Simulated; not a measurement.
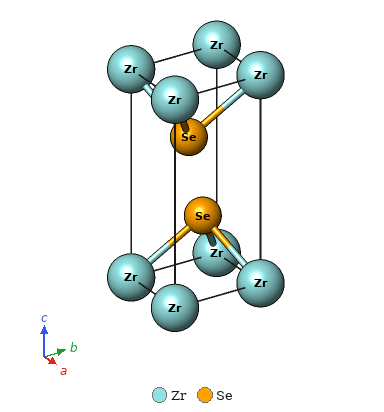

Figure: ball-and-stick view slightly off an axis. The lines enclose the conventional unit cell; boundary atoms appear with their images.

Size of the cell: a = 3.679 Å, b = 3.679 Å, c = 6.001 Å, α = 90.00°, β = 90.00°, γ = 120.00°.

Formula?

Answer. ZrSe2. The cell holds 1 Zr, 2 Se, counting shared atoms by their share.

Describe the coordination of Se.

Answer. Three Zr in a trigonal pyramidal arrangement at about 2.7 Å.

Describe the connectivity.

Answer. The contacts within bonding distance build ZrSe2 layers parallel to (001).

Source of the structure: a structure based on an entry of the Crystallography Open Database. The cell was then strained or its atoms displaced on purpose. It was run through an electronic-structure code as a DFT input.

At this level of theory the cell isn't at rest (compressed, at 5 GPa), so its distances can differ from those at equilibrium, the more so the softer the solid.

Cost: the r2SCAN single point behind this (3 atoms in its input) took 5.6 s (wall time) on 4 threads of Arm Neoverse V1, with a peak memory of 0.61 GiB. The host was shared, so the time is rough. The program was a development build.
